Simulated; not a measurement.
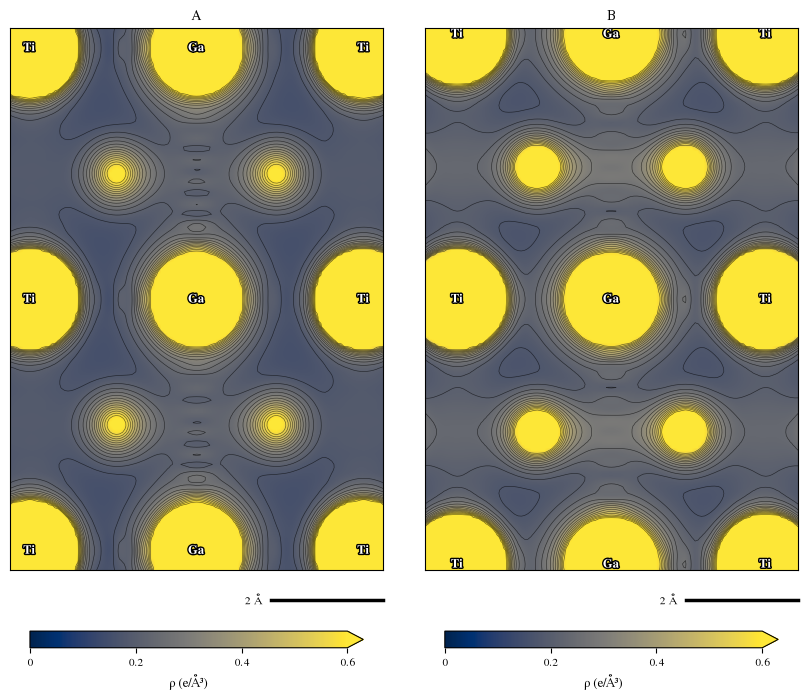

Ti3Ga. The valence charge density (pseudo) of two cells that differ in size and shape, on the (100) plane of each (indices in the axes of the calculation cell), at one length scale and on one colour scale; one has 15.5 and the other 17.2 Å³ an atom.

Theory: DFT PBE, scalar-relativistic, plane waves, PAW.

The density is the valence pseudo-density of a PAW calculation; it isn't the true density close to the nuclei.

> Which is the denser cell? Describe the effect of the change.

Panel B is the smaller cell, by 10 % in volume. From the larger cell to the smaller, one Ti–Ga contact goes from 2.98 to 2.75 Å, and the density at its midpoint from 0.18 to 0.24 e/Å³; the pressure goes from −4.7 to 7 GPa.

Of two timed runs behind this (PBE single point; inputs of 8 atoms), the shorter took 25 s of wall time and the longer 28 s, on 4 threads of Arm Neoverse N1. The hosts were shared, and the program was a development build.
